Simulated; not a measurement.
The input:

```
crystal:
  lattice:
    - [5.7994351677, 0.0, 0.0]
    - [0.0, 5.7994351677, 0.0]
    - [0.0, 0.0, 5.7994351677]
  atoms:
    - { symbol: Ba, position: [0.1323790909, 0.7458224236, 0.2366188336] }
    - { symbol: Ba, position: [0.6348458873, 0.744666163, 0.7354664623] }
    - { symbol: Ir, position: [0.6149632492, 0.3671886626, 0.2173919043], spin: 0.69 }
    - { symbol: La, position: [0.1170478903, 0.2899212098, 0.7191045607] }
    - { symbol: O, position: [0.5635770373, 0.0549945218, 0.1662594175], spin: 0.36 }
    - { symbol: O, position: [0.8350542809, 0.471108768, 0.4371185725] }
    - { symbol: O, position: [0.855894829, 0.4436206306, -0.0142974077], spin: 0.14 }
    - { symbol: O, position: [0.0240177202, 0.9376331247, 0.6264198917] }
    - { symbol: O, position: [0.3814101188, 0.4479853775, 0.9845606591], spin: 0.11 }
    - { symbol: O, position: [0.3840573867, 0.4462470799, 0.4581246133], spin: 0.14 }
basis:
  ecutwfc: 420
kpoints:
  mp_grid: { grid: [2, 2, 2] }
hamiltonian:
  xc: pbe
scf:
  occupations: { method: gaussian, width: 0.05 }
  lower_state_search: "off"
  n_extra_bands: 70
output:
  forces: true
  stress: true
  eigenvalues: true
  populations: true
  dos: { projected: true, de: 0.05 }
  bader: true
  write_density: true
  write_potential: true
  elf: true
  volumetric_format: npy
magnetization:
  spin_polarized: true
checkpoint:
  read: start.run
  write: ck
  compress: false
  write_wavefunctions: false
  write_every: 100000
```

Command:
```bash
dft run input.yaml --threads 8 --pin off --max-ram 14336MiB --backend cpu --events-out ev --progress --plain --runs-dir out
```

What Bader charges does it give?

The Bader charges are La +2.02 e, Ir +1.76 e, Ba +1.52 e and O from −1.36 to −0.93 e. Summed over the cell, Ba gives up most (3.0 e) and O takes most (6.8 e). The charges of the O atoms differ by up to 0.43 e, so they sit on unlike sites.

The run may have settled in a state above the lowest, so this need not be the ground state. The atoms aren't at rest in this cell (largest force 0.9 eV/Å), so the relaxed material can differ. Spin-orbit coupling is left out, which matters for Ir.

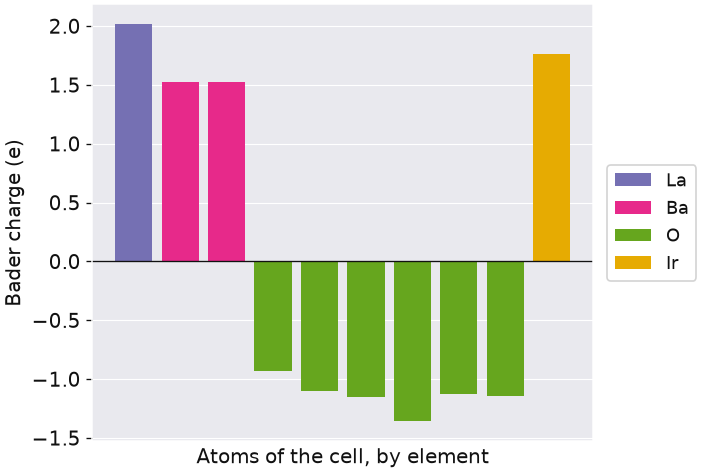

Bader charges of the atoms (positive: electrons lost).

Time and hardware: the PBE single point behind this (10 atoms in its input) took 13 s of wall time on 8 threads of Arm Neoverse V2, with a peak memory of 1.1 GiB. The host was shared, so the time is rough. The program was a development build.
